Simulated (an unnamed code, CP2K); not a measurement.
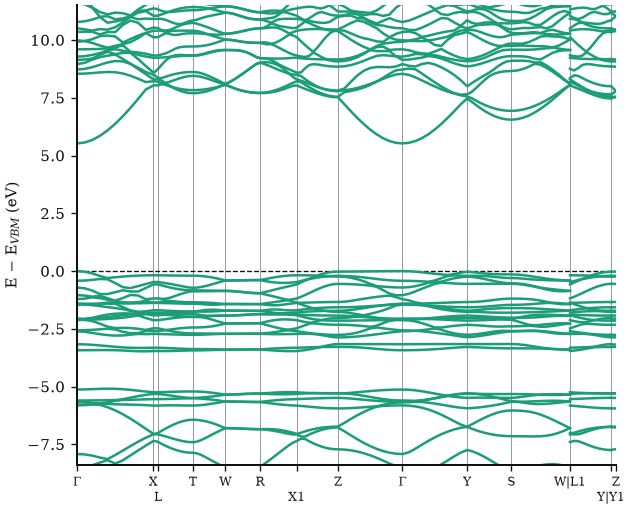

Band structure. Energies are counted from the top of the valence band.

**Which system does the plot belong to?**
A. SiO₂, space group Imma, 12 atoms in the primitive cell (a = 7.03 Å, b = 7.03 Å, c = 7.03 Å, α = 136.18°, β = 94.40°, γ = 101.64°); PBE
B. fcc Ir, space group Fm-3m, 1 atom in the primitive cell (cubic a = 3.831 Å); PBE
C. cubic perovskite-type CsPbCl₃, space group Pm-3m, 5 atoms in the cell (cubic a = 5.605 Å); PBEsol

A. An insulator. The gap along this path is 5.53 eV and direct: both edges lie at Γ. At Z the top valence band lies only 0.02 eV lower. The top valence level at Γ is a single band, not degenerate (spin aside). The top valence band spans 0.4 eV and the lowest conduction band 2.6 eV.

Computed with the unnamed code: PBE, PseudoDojo standard (PBE files), no spin polarisation, no spin-orbit coupling, 6×6×6 k mesh, 1143 eV cutoff, Fermi-Dirac smearing of 0.05 eV.

LDA, GGA and most meta-GGA functionals understate gaps. The cell is at 3 GPa in this functional. The usual form of SiO2 is α-quartz. In reduced coordinates of the cell that was run, X is (0.325, −0.325, −0.325), L is (0.292, −0.359, −0.292), T is (0, −0.5, 0), W is (−0.25, −0.25, −0.25), R is (0, 0, −0.5), X1 is (−0.325, 0.325, −0.675), Z is (−0.5, 0.5, −0.5), Y is (−0.466, −0.466, 0.466), S is (−0.5, 0, 0), L1 is (−0.292, −0.641, 0.292) and Y1 is (−0.534, 0.466, −0.466).

Wall time of the runs: PBEsol band structure in the unnamed code (5 atoms), 9.1 s on 4 threads of Arm Neoverse V2; PBE band structure in the unnamed code (12 atoms), 3.3 min on 4 threads of Intel Xeon at 2.5 GHz (Skylake/Cascade Lake). The hosts were shared with other jobs. The unnamed code was a development build.
